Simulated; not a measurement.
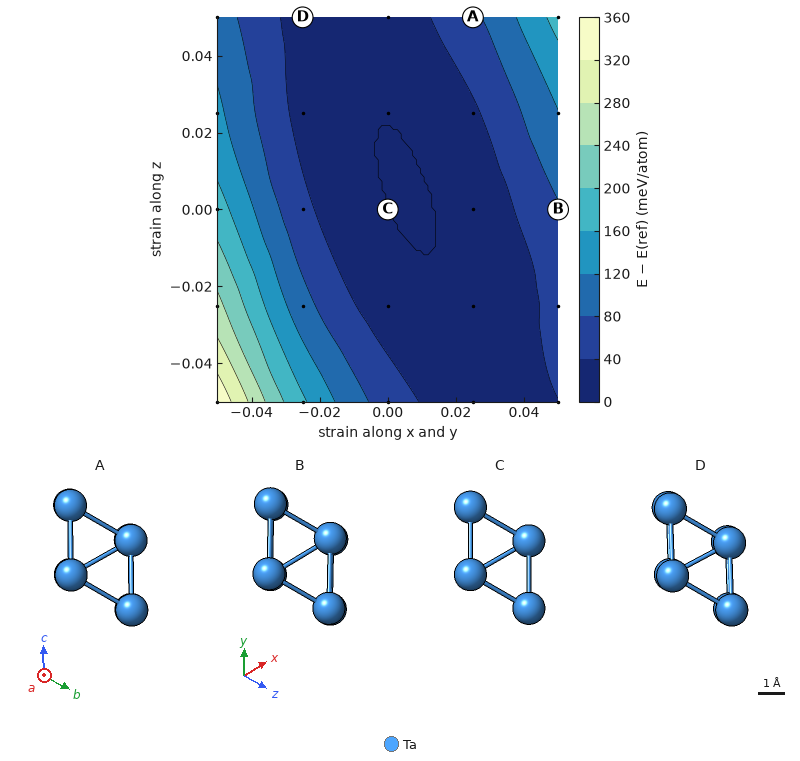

Solid Ta (Im-3m): the cell is strained equally along x and y and separately along z, with the atoms kept at their fractional coordinates. x, y and z are the Cartesian axes of the input. The map is interpolated between the computed points (dots). The lettered frames are marked on it. Style: ball-and-stick. Shown: the cell of the calculation, along the a axis.

All numbers below come from DFT PBE, scalar-relativistic, plane waves, PAW. Settings: plane-wave cutoff 420 eV; k-point mesh 20 × 20 × 20; occupations gaussian; smearing width 0.15 eV; no spin polarisation. Energies (free energies at the smearing named) are counted from the cell as listed in its source, which wasn't relaxed.

> What does the map show?

In pairs of (strain along x and y; strain along z): the lowest computed point lies at (0.000, 0.000) (0 meV/atom), the highest at (−0.050, −0.050) (351 meV/atom). The valley is tilted: raising the in-plane strain is made harder by raising the strain along z (cross term 0.65 of the geometric mean of the two curvatures). Over the ranges scanned the energy rises more along the first axis, the in-plane strain. The pressure runs from −19.9 GPa at (0.050, 0.050) to 45.2 GPa at (−0.050, −0.050). The frames lie at A (0.025, 0.050): 72 meV/atom, B (0.050, 0.000): 77 meV/atom, C (0.000, 0.000): 0 meV/atom, D (−0.025, 0.050): 24 meV/atom.

Cost: 25 of the runs behind this (PBE single point) needed 1.5 to 4.3 s of wall time each (median 3.5 s), on one thread of Intel Xeon Platinum 8488C (Sapphire Rapids), where recorded. Some hosts were shared with other jobs. The program was a development build.
